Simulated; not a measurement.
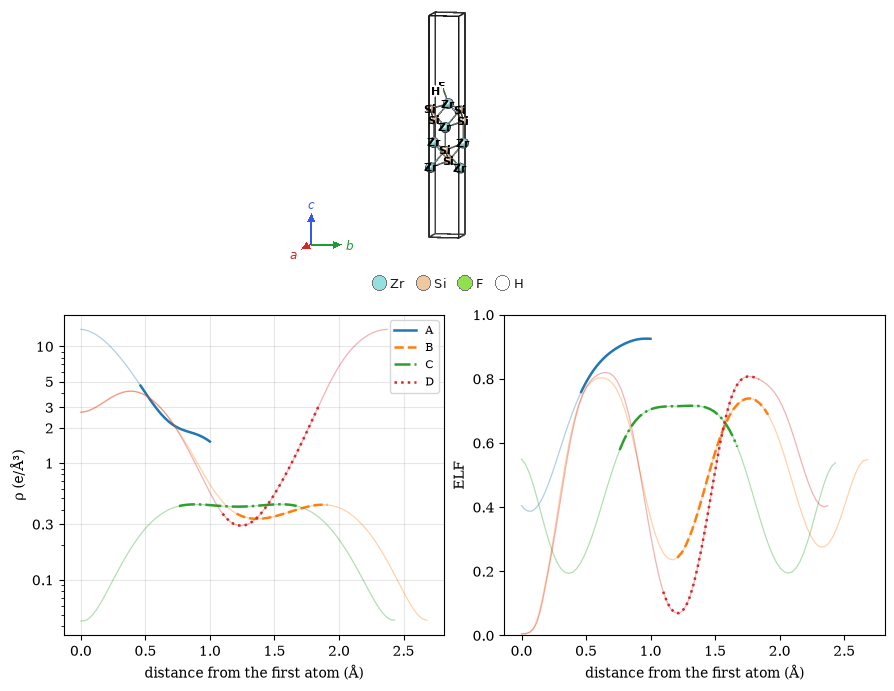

*Zr4Si4HF (slab). Valence electron density and electron localisation function along straight lines between neighbouring atoms. Thin, pale parts lie inside the atomic spheres. The structure is drawn too.*

Relaxed with some atoms held in place (force components of up to 0.9 eV/Å remain on those).

The calculation used DFT PBEsol, scalar-relativistic, plane waves, PAW.

The density is the valence pseudo-density of a PAW calculation; it isn't the true density close to the nuclei.

```yaml
crystal:
  lattice:
    - [3.74170, 0.00000, 0.00000]
    - [0.00000, 3.73030, 0.00000]
    - [0.00000, 0.00000, 27.36091]
  atoms:
    - { symbol: Zr, position: [0.75000, 0.00000, 0.31066] }
    - { symbol: Si, position: [0.25000, 0.50000, 0.33474] }
    - { symbol: Si, position: [0.75000, 0.50000, 0.39149] }
    - { symbol: Zr, position: [0.25000, 0.00000, 0.41557] }
    - { symbol: Zr, position: [0.74861, 0.49728, 0.49279] }
    - { symbol: Si, position: [0.25016, 0.99773, 0.51569] }
    - { symbol: Si, position: [0.75030, 0.99367, 0.57545] }
    - { symbol: Zr, position: [0.24988, 0.49428, 0.59279] }
    - { symbol: F, position: [0.40266, 0.31782, 0.67345] }
    - { symbol: H, position: [0.54072, 0.14024, 0.65369] }
```

Which curve belongs to which contact (F–H, Si–Si, Zr–F and Zr–Si)? The first atom named is at distance zero.

Curve A: F–H (1.00 Å): ρ is about 4 e/Å³ halfway; the ELF climbs to about 0.90 towards the hydrogen, as it does in any bond to H (an ordinary covalent bond to hydrogen). Curve B: Zr–Si (2.68 Å): ρ at the midpoint is about 0.33 e/Å³; the ELF peaks at about 0.75 in the valence shell of Si, 0.9 Å from its nucleus, and is about 0.35 at the midpoint. Curve C: Si–Si (2.43 Å): the density is about 0.42 e/Å³ at the midpoint; the ELF peaks at about 0.70 between the atoms. Curve D: Zr–F (2.37 Å): the density is about 0.3 e/Å³ at the midpoint; the ELF peaks at about 0.80 in the valence shell of F, 0.6 Å from its nucleus, and drops to about 0.05 between the two atoms (no shared electron pair shows on this line).

Timing: the PBEsol relaxation behind this (10 atoms in its input) needed 3.3 min of wall time on 2 threads of AMD EPYC 9R45 (Zen 5), with a peak memory of 0.93 GiB. Command: `dft run input.yaml --threads 2 --pin off --max-ram 5120MiB --backend cpu --events-out ev --progress --plain --runs-dir out`. The host was shared with other jobs. The program was a development build.
